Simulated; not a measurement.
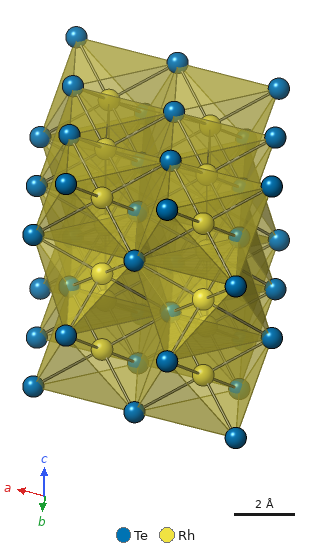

This is a crystal of TeRh (set up in P6_3/mmc). The picture is a polyhedral view of the cell of the calculation, repeated 1 × 2 × 1 with one cell outlined, seen from a free direction.

Theory: DFT PBEsol, scalar-relativistic, plane waves, PAW. Set-up: plane-wave cutoff 420 eV; k-point mesh 12 × 12 × 8; occupations gaussian; smearing width 0.1 eV; no spin polarisation.

Change: Every rhodium atom is replaced by palladium and every tellurium atom is replaced by antimony, which gives SbPd. Cell and atoms are relaxed again (to zero pressure within 0.1 GPa, forces under 0.01 eV/Å).

Q: Predict the response.

A: The volume per atom goes from 19.48 to 20.15 Å³. The volume changes by +3.5 %, with a = b 4.007 → 4.089 Å (+2.0 %), c 5.604 → 5.569 Å (−0.6 %). The space group stays P6_3/mmc (No. 194).

Drawn alike, the variant:

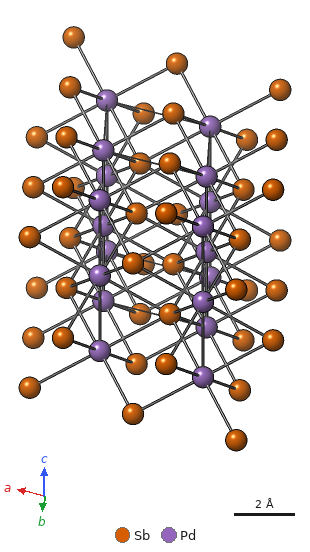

Cost: of two of the runs behind this (PBEsol cell relaxation; inputs of 4 atoms), the shorter took 33 s of wall time and the longer 80 s, on one thread of Arm Neoverse V1 or Intel Xeon 6975P-C (Granite Rapids). The hosts were shared, so the times are rough. The program was a development build.
